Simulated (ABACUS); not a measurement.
## Electronic-structure run, with input and output: RbBr (part 2 of 2)

The same run, continued: RbBr (Fm-3m, 2 atoms in the cell); Kohn-Sham DFT of a periodic cell, PBE, PseudoDojo NC SR 0.4.1 PBE standard, no spin polarisation (ABACUS 3.10.1); cutoff 1360.57 eV, 6×6×6 k-mesh, fermi-dirac of 0.05 eV. The structure derives from an entry of the Crystallography Open Database.

Geometry of the input (Å; fractional positions):
```
0.0000  3.4270  3.4270
3.4270  0.0000  3.4270
3.4270  3.4270  0.0000
Rb 0.0000  0.0000  0.0000
Br 0.5000  0.5000  0.5000
```

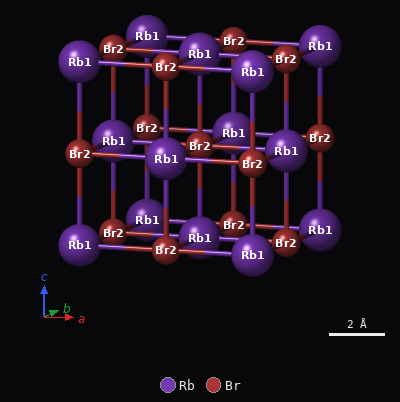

**Figure 1.** The structure as given in the input (ball-and-stick view of the cell 4 times as large as that of the calculation, set on its symmetry axes, seen slightly off an axis; atoms are numbered from 1 in the order of the input).

**The program's output, continued**
```
----------------------------------------------------------
 E_KohnSham     -85.8765822369       -1168.4108431869
 E_Harris       -85.8755973612       -1168.3974432658
 E_Fermi        0.3380944671         4.6000112150
----------------------------------------------------------

 LCAO ALGORITHM --------------- ION=   1  ELEC=   6--------------------------------

 Density error is 2.94285059462e-05
----------------------------------------------------------
     Energy           Rydberg                 eV
----------------------------------------------------------
 E_KohnSham     -85.8765823238       -1168.4108443699
 E_Harris       -85.8762989832       -1168.4069893235
 E_Fermi        0.3381395331         4.6006243690
----------------------------------------------------------

 LCAO ALGORITHM --------------- ION=   1  ELEC=   7--------------------------------

 Density error is 6.96969474454e-06
----------------------------------------------------------
     Energy           Rydberg                 eV
----------------------------------------------------------
 E_KohnSham     -85.8765823261       -1168.4108444014
 E_Harris       -85.8766720585       -1168.4120652732
 E_Fermi        0.3381620043         4.6009301057
----------------------------------------------------------

 LCAO ALGORITHM --------------- ION=   1  ELEC=   8--------------------------------

 Density error is 4.47668091906e-07
----------------------------------------------------------
     Energy           Rydberg                 eV
----------------------------------------------------------
 E_KohnSham     -85.8765823262       -1168.4108444025
 E_Harris       -85.8765868409       -1168.4109058280
 E_Fermi        0.3381568925         4.6008605556
----------------------------------------------------------

 LCAO ALGORITHM --------------- ION=   1  ELEC=   9--------------------------------

 Density error is 1.6634400994e-08
----------------------------------------------------------
     Energy           Rydberg                 eV
----------------------------------------------------------
 E_KohnSham     -85.8765823262       -1168.4108444025
 E_KS(sigma->0) -85.8765823262       -1168.4108444025
 E_Harris       -85.8765823105       -1168.4108441893
 E_band         -7.8243850492        -106.4562200157
 E_one_elec     -19.4342099367       -264.4159912677
 E_Hartree      14.7625615174        200.8549537118
 E_xc           -24.5860287277       -334.5100818881
 E_Ewald        -56.6189051792       -770.3397249585
 E_entropy(-TS) -0.0000000000        -0.0000000000
 E_descf        0.0000000000         0.0000000000
 E_exx          0.0000000000         0.0000000000
 E_Fermi        0.3381566068         4.6008566684
----------------------------------------------------------

 charge density convergence is achieved
 final etot is -1168.4108444 eV
 EFERMI = 4.6008566684 eV

 STATE ENERGY(eV) AND OCCUPATIONS    NSPIN == 1
 1/16 kpoint (Cartesian) = 0.0000 0.0000 0.0000 (2316 pws)
       1       -23.1579     0.00925926
       2       -10.9139     0.00925926
       3       -7.22988     0.00925926
       4       -7.22988     0.00925926
       5       -7.22988     0.00925926
       6        1.26970     0.00925926
       7        1.26970     0.00925926
       8        1.26970     0.00925926
       9        5.70801    2.23868e-12
      10        8.55619    4.08267e-37
      11        8.55619    4.08267e-37
      12        8.55619    4.08267e-37
      13        9.45574    6.27420e-45
      14        9.45574    6.27420e-45
      15        12.3238    7.69696e-70
      16        17.1639        0.00000
      17        17.1639        0.00000
      18        17.1639        0.00000

 2/16 kpoint (Cartesian) = 0.11785 0.11785 0.11785 (2295 pws)
       1       -23.1555      0.0740741
       2       -10.9247      0.0740741
       3       -7.23178      0.0740741
       4       -7.23178      0.0740741
       5       -7.21784      0.0740741
       6       0.966231      0.0740741
       7        1.17553      0.0740741
       8        1.17553      0.0740741
       9        6.33273    6.71185e-17
      10        8.42190    4.79152e-35
      11        8.88383    4.65855e-39
      12        8.88383    4.65855e-39
      13        9.86176    1.49293e-47
      14        9.86176    1.49293e-47
      15        13.3736    4.68404e-78
      16        14.9746        0.00000
      17        15.7268        0.00000
      18        15.7268        0.00000

 3/16 kpoint (Cartesian) = 0.23570 0.23570 0.23570 (2293 pws)
       1       -23.1508      0.0740741
       2       -10.9461      0.0740741
       3       -7.23556      0.0740741
       4       -7.23556      0.0740741
       5       -7.19399      0.0740741
       6       0.484778      0.0740741
       7       0.998604      0.0740741
       8       0.998604      0.0740741
       9        7.55445    1.64073e-27
      10        8.58411    1.86894e-36
      11        9.79786    5.35907e-47
      12        9.79786    5.35907e-47
      13        10.8784    2.20654e-56
      14        10.8784    2.20654e-56
      15        12.8862    8.02330e-74
      16        13.7300    3.75774e-81
      17        13.7300    3.75774e-81
      18        15.3916        0.00000

 4/16 kpoint (Cartesian) = 0.35355 0.35355 0.35355 (2291 pws)
       1       -23.1484      0.0370370
       2       -10.9566      0.0370370
       3       -7.23742      0.0370370
       4       -7.23742      0.0370370
       5       -7.18214      0.0370370
       6       0.282092      0.0370370
       7       0.915188      0.0370370
       8       0.915188      0.0370370
       9        8.10656    1.31370e-32
      10        9.00180    2.20032e-40
      11        10.7689    9.85324e-56
      12        10.7689    9.85324e-56
      13        11.4447    1.32956e-61
      14        11.4447    1.32956e-61
      15        12.1873    4.71443e-68
      16        12.6041    1.13148e-71
      17        12.6041    1.13148e-71
      18        14.3739    4.80071e-87

 5/16 kpoint (Cartesian) = 0.0000 0.0000 0.23570 (2277 pws)
       1       -23.1548      0.0555556
       2       -10.9215      0.0555556
       3       -7.24763      0.0555556
       4       -7.24763      0.0555556
       5       -7.20619      0.0555556
       6       0.850882      0.0555556
       7        1.21513      0.0555556
       8        1.21513      0.0555556
       9        6.43438    6.59047e-18
      10        7.94715    4.77727e-31
      11        9.24340    2.63097e-42
      12        9.24340    2.63097e-42
      13        9.66107    6.19852e-46
      14        10.2715    3.09046e-51
      15        13.6580    1.18948e-80
      16        14.9002        0.00000
      17        15.1365        0.00000
      18        15.1365        0.00000

 6/16 kpoint (Cartesian) = 0.11785 0.11785 0.35355 (2277 pws)
       1       -23.1509       0.222222
       2       -10.9259       0.222222
       3       -7.25856       0.222222
       4       -7.25578       0.222222
       5       -7.22004       0.222222
       6       0.603369       0.222222
       7        1.05421       0.222222
       8        1.10493       0.222222
       9        7.36800    2.04957e-25
      10        7.84750    1.40225e-29
      11        9.97109    5.02909e-48
      12        10.1277    2.19355e-49
      13        10.2487    1.95002e-50
      14        10.9487    1.62099e-56
      15        12.9346    9.13279e-74
      16        13.7586    6.36657e-81
      17        14.1792    1.41362e-84
      18        15.5651        0.00000

[... levels at 10 further k points ...]

 correction force for each atom along direction 1 is 3.12722e-15
 correction force for each atom along direction 2 is 1.08426e-14
 correction force for each atom along direction 3 is 1.37050e-14
------------------------------------------------------------------------------------------
 TOTAL-FORCE (eV/Angstrom)
------------------------------------------------------------------------------------------
                       Rb1         0.0000000000         0.0000000000         0.0000000000
                       Br1         0.0000000000         0.0000000000         0.0000000000
------------------------------------------------------------------------------------------

----------------------------------------------------------------
 TOTAL-STRESS (KBAR)
----------------------------------------------------------------
        10.4918972384         0.0000000000         0.0000000000
        -0.0000000000        10.4918972384         0.0000000000
         0.0000000000         0.0000000000        10.4918972384
----------------------------------------------------------------
 TOTAL-PRESSURE: 10.491897 KBAR

 --------------------------------------------
 !FINAL_ETOT_IS -1168.4108444025218887 eV
 --------------------------------------------
```

**Standard output**
```
ABACUS v3.10.1

               Atomic-orbital Based Ab-initio Computation at UStc

%%%%%%%%%%%%%%%%%%%%%%%%%%%%%%%%%%%%%%%%%%%%%%%%%%%%%%%%%%%%%%%%%%%%%%%%%%%%%%%%%%%%%%%%%%%%%%%%%%%%%%%%%
 Warning: the number of valence electrons in pseudopotential > 1 for Rb: [Kr] 5s1
 Pseudopotentials with additional electrons can yield (more) accurate outcomes, but may be less efficient.
 If you're confident that your chosen pseudopotential is appropriate, you can safely ignore this warning.
%%%%%%%%%%%%%%%%%%%%%%%%%%%%%%%%%%%%%%%%%%%%%%%%%%%%%%%%%%%%%%%%%%%%%%%%%%%%%%%%%%%%%%%%%%%%%%%%%%%%%%%%%

 UNIFORM GRID DIM        : 60 * 60 * 60
 UNIFORM GRID DIM(BIG)   : 20 * 20 * 20
 ---------------------------------------------------------
 Self-consistent calculations for electrons
 ---------------------------------------------------------
 SPIN    KPOINTS         PROCESSORS  THREADS     NBASE
 1       16              4           4           59
 ---------------------------------------------------------
 Use Systematically Improvable Atomic bases
 ---------------------------------------------------------
 ELEMENT ORBITALS        NBASE       NATOM       XC
 Rb      4s3p2d1f-10au   30          1
 Br      3s3p2d1f-7au    29          1
 ---------------------------------------------------------
 Initial plane wave basis and FFT box
 ---------------------------------------------------------
 -------------------------------------------
 SELF-CONSISTENT :
 -------------------------------------------
 START CHARGE      : atomic
 ITER       ETOT/eV          EDIFF/eV         DRHO
 GV1     -1.16822323e+03   0.00000000e+00   6.2270e-02
 GV2     -1.16840179e+03  -1.78552457e-01   2.6757e-02
 GV3     -1.16841016e+03  -8.37386404e-03   1.3531e-02
 GV4     -1.16841083e+03  -6.65823012e-04   5.8920e-04
 GV5     -1.16841084e+03  -1.73298358e-05   1.8552e-04
 GV6     -1.16841084e+03  -1.18302389e-06   2.9429e-05
 GV7     -1.16841084e+03  -3.14914595e-08   6.9697e-06
 GV8     -1.16841084e+03  -1.13746980e-09   4.4767e-07
 GV9     -1.16841084e+03   5.80045793e-12   1.6634e-08
----------------------------------------------------------------
 TOTAL-STRESS (KBAR)
----------------------------------------------------------------
        10.4918972384         0.0000000000         0.0000000000
        -0.0000000000        10.4918972384         0.0000000000
         0.0000000000         0.0000000000        10.4918972384
----------------------------------------------------------------
 TOTAL-PRESSURE: 10.491897 KBAR
```

**File mulliken.txt**
```
 0
CALCULATE THE MULLIkEN ANALYSIS FOR EACH ATOM
 Total charge:	16
Decomposed Mulliken populations
0                             Zeta of Rb              Spin 1
s                                      0              2.0003
s                                      1              0.1463
s                                      2              0.0026
s                                      3             -0.0016
SUM OVER M+Zeta                                       2.1475

pz                                     0              1.9956
px                                     0              1.9910
py                                     0              1.9917
SUM OVER M                                            5.9783
pz                                     1              0.0825
px                                     1              0.0488
py                                     1              0.0396
SUM OVER M                                            0.1710
pz                                     2              0.0024
px                                     2             -0.0028
py                                     2             -0.0033
SUM OVER M                                           -0.0038
SUM OVER M+Zeta                                       6.1455

dz^2                                   0              0.0605
dxz                                    0              0.0133
dyz                                    0              0.0140
dx^2-y^2                               0              0.0420
dxy                                    0              0.0132
SUM OVER M                                            0.1431
dz^2                                   1              0.0189
dxz                                    1              0.0153
dyz                                    1              0.0154
dx^2-y^2                               1              0.0087
dxy                                    1              0.0168
SUM OVER M                                            0.0751
SUM OVER M+Zeta                                       0.2182

fz^3                                   0              0.0172
fxz^2                                  0              0.0090
fyz^2                                  0              0.0065
fzx^2-zy^2                             0              0.0034
fxyz                                   0              0.0003
fx^3-3*xy^2                            0              0.0315
f3yx^2-y^3                             0              0.0329
SUM OVER M                                            0.1008
SUM OVER M+Zeta                                       0.1008

SUM OVER M+Zeta+L                                     8.6121

Total Charge on atom:                 Rb              8.6121


1                             Zeta of Br              Spin 1
s                                      0              1.9774
s                                      1              0.0074
s                                      2              0.0011
SUM OVER M+Zeta                                       1.9858

pz                                     0              1.7613
px                                     0              1.8186
py                                     0              1.8111
SUM OVER M                                            5.3910
pz                                     1             -0.0015
px                                     1              0.0010
py                                     1              0.0006
SUM OVER M                                            0.0001
pz                                     2             -0.0027
px                                     2              0.0000
py                                     2             -0.0004
SUM OVER M                                           -0.0031
SUM OVER M+Zeta                                       5.3880

dz^2                                   0              0.0040
dxz                                    0              0.0007
dyz                                    0              0.0006
dx^2-y^2                               0              0.0028
dxy                                    0              0.0009
SUM OVER M                                            0.0089
dz^2                                   1             -0.0014
dxz                                    1              0.0001
dyz                                    1              0.0002
dx^2-y^2                               1             -0.0010
dxy                                    1              0.0003
SUM OVER M                                           -0.0016
SUM OVER M+Zeta                                       0.0073

fz^3                                   0              0.0012
fxz^2                                  0              0.0009
fyz^2                                  0              0.0007
fzx^2-zy^2                             0              0.0003
fxyz                                   0              0.0000
fx^3-3*xy^2                            0              0.0020
f3yx^2-y^3                             0              0.0018
SUM OVER M                                            0.0068
SUM OVER M+Zeta                                       0.0068

SUM OVER M+Zeta+L                                     7.3879

Total Charge on atom:                 Br              7.3879
```

**Results in brief**

| quantity | value |
| --- | --- |
| outcome | converged |
| space group (tolerance 0.01 Å) | Fm-3m (225) |
| electrons treated | 16 |
| free energy | −1168.4108 eV |
| Fermi energy of the self-consistent step | 4.601 eV |
| gap on the k-point mesh | 4.44 eV |
| pressure | 1.05 GPa |
| largest force (length of the vector) | under 0.001 eV/Å |
| hardware | 4 threads of AMD EPYC (Zen 4), 16 GiB of memory available, shared host |

**Notes**

Points of doubt noted for this run: home made orbitals.
